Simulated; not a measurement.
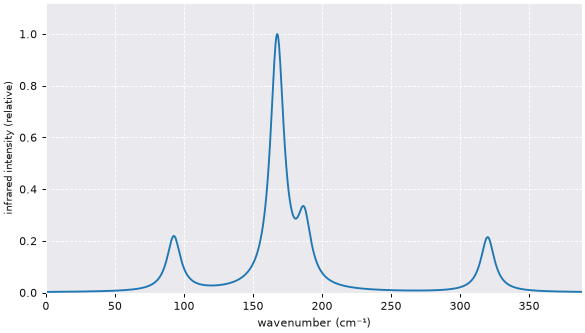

The picture above shows the infrared spectrum of the zone-centre phonons. Lines are broadened by Lorentzians of 12 cm⁻¹ full width; the spectrum is scaled to its strongest line. These are zero-field (TO) frequencies; inactive modes don't show.

Calculation: perturbation theory at the zone centre of a relaxed insulator, optical modes (intensities summed over a level), dielectric tensors and Born charges, a negative frequency is imaginary, spin-unpolarised plane waves. Level: PBEsol.

**For which of these solids was it computed?**
A. CsBrF₆, R-3 (No. 148), 18.6 Å³/atom
B. CdSe, P6_3mc (No. 186), 28.1 Å³/atom
C. SrHfN₂, R-3m (No. 166), 14.0 Å³/atom

C, SrHfN₂: strongest line at 167.5, highest clear line at 320.0 cm⁻¹. The others give: CsBrF₆, strongest line at 497.9, highest clear line at 497.9 cm⁻¹; CdSe, strongest line at 168.8, highest clear line at 168.8 cm⁻¹.

For CdSe, limits of the calculation: response not fully shown to be converged on the k mesh.

For SrHfN₂, limits of the calculation: response not fully shown to be converged on the k mesh.

Run times: 3 timed runs behind this (PBEsol phonon) needed 84 s to 4.8 min of wall time each, on 2 to 4 threads of Arm Neoverse V2 or Intel Xeon Platinum 8259CL (Skylake/Cascade Lake). The hosts were shared with other jobs. The program was a development build.
